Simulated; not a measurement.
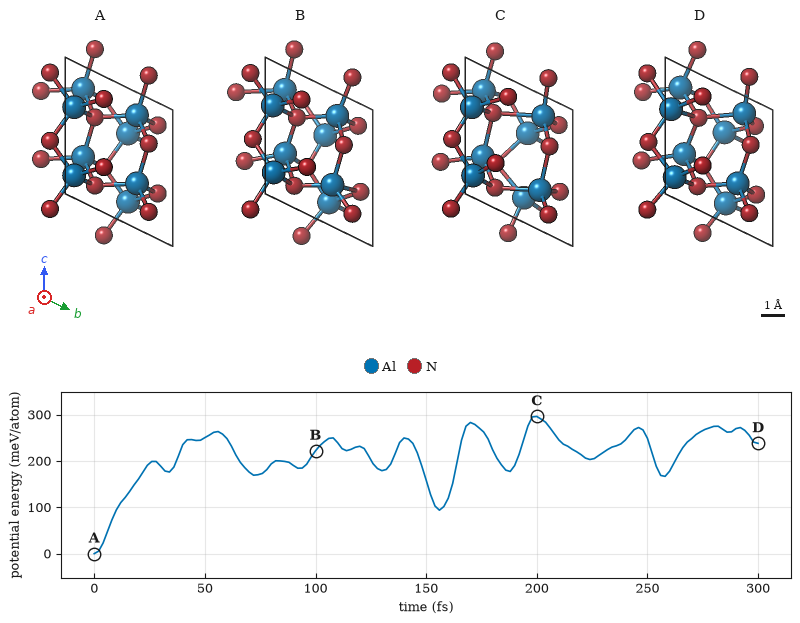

First-principles dynamics of a 16-atom cell of AlN (set up in P6_3mc), 300 fs long. Frames (A at 0 fs, B at 100 fs, C at 200 fs, D at 300 fs) and the history of the run. A ball-and-stick model of the reduced simulation cell, seen along the a axis. Bonds to atoms that aren't drawn are left out. Lengths and directions refer to the drawn axes.

Computed with DFT PBE, scalar-relativistic, plane waves, PAW. Run with plane-wave cutoff 420 eV; k-point mesh 2 × 2 × 2; Fermi-Dirac smearing 0.155 eV; volume 1.06 times that of the reference cell; Langevin thermostat (NVT); set temperature 1800 K; time step 2 fs; friction 0.05 per fs.

What happens in this trajectory?

Answer. In the second half of the run the atoms are, in the root-mean-square, this far from where they began (common drift taken out): Al 0.19 Å, N 0.19 Å. That is small against the typical shortest distance between atoms in the first frame, about 1.9 Å: the atoms vibrate about their sites and the arrangement holds. The mean temperature in the second half is 1832 K (standard deviation 396 K). The potential energy in the second half lies on average 229 meV per atom above the first frame. The mean pressure there is 0.2 GPa.

The run took of the order of 6 core-minutes on a shared host.
